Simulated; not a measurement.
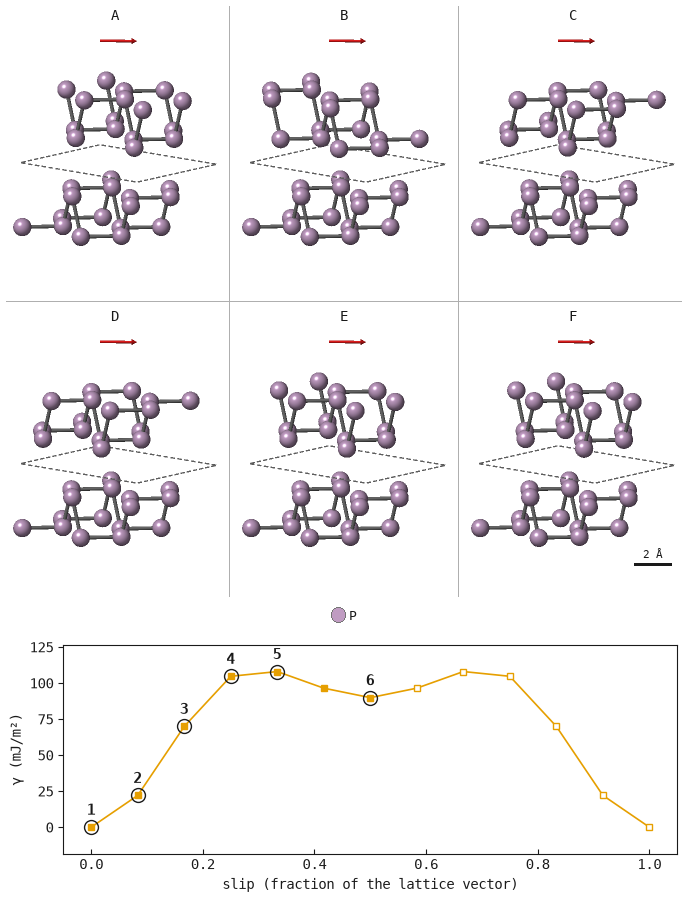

A crystal of P (Cmce): the crystal above a cut along the (0 −1 0) plane of the conventional cell (between a plane of P below and one of P above, 2.98 Å apart) is slid rigidly by fractions of an in-plane lattice vector 5.35 Å long (a generalised stacking fault). One cut stands in each cell, which starts 10.3 Å high; nothing is relaxed, and the dashed outline marks the cut, the arrow on top the direction of slip. The frames are shuffled; the numbered points of the plot belong to them. Hollow markers are points alike by symmetry, not computed again. A ball-and-stick model of the layers on both sides of the cut, seen from the side, nearly along the cut plane.

All numbers below come from an electronic-structure code, DFT PBEsol, scalar-relativistic, plane waves, PAW. Set-up: plane-wave cutoff 420 eV; k-point mesh 14 × 11 × 5; occupations gaussian; smearing width 0.15 eV; no spin polarisation. Energies (free energies at the smearing named) are counted from the relaxed crystal.

Which frame belongs to which numbered point?

Point 1 is frame D (the slip 0.00, 0.0 mJ/m²); 2 is frame C (the slip 0.083, 22.1 mJ/m²); 3 is frame E (the slip 0.167, 69.9 mJ/m²); 4 is frame F (the slip 0.25, 104.7 mJ/m²); 5 is frame A (the slip 0.333, 107.9 mJ/m²); 6 is frame B (the slip 0.50, 89.8 mJ/m²). The curve starts and ends at zero, since a full lattice vector restores the crystal. Its highest computed point is 107.9 mJ/m² at slip 0.333 and 0.667. The local minimum at 0.50 (89.8 mJ/m²) is a metastable fault on this line; the lower of the two humps that part it from the perfect crystal is 107.9 mJ/m² high. The path is symmetric about half-way. Relaxation across the fault would lower the values.

Timing: 7 of the runs behind this (PBEsol single point; inputs of 8 atoms) took 45 to 81 s of wall time each (median 64 s), on 2 threads of Intel Xeon at 2.7 GHz. Launch command: `dft run input.yaml --threads 2 --pin off --max-ram 5120MiB --backend cpu --events-out ev --progress --plain --runs-dir out`. The hosts were shared, and the program was a development build.
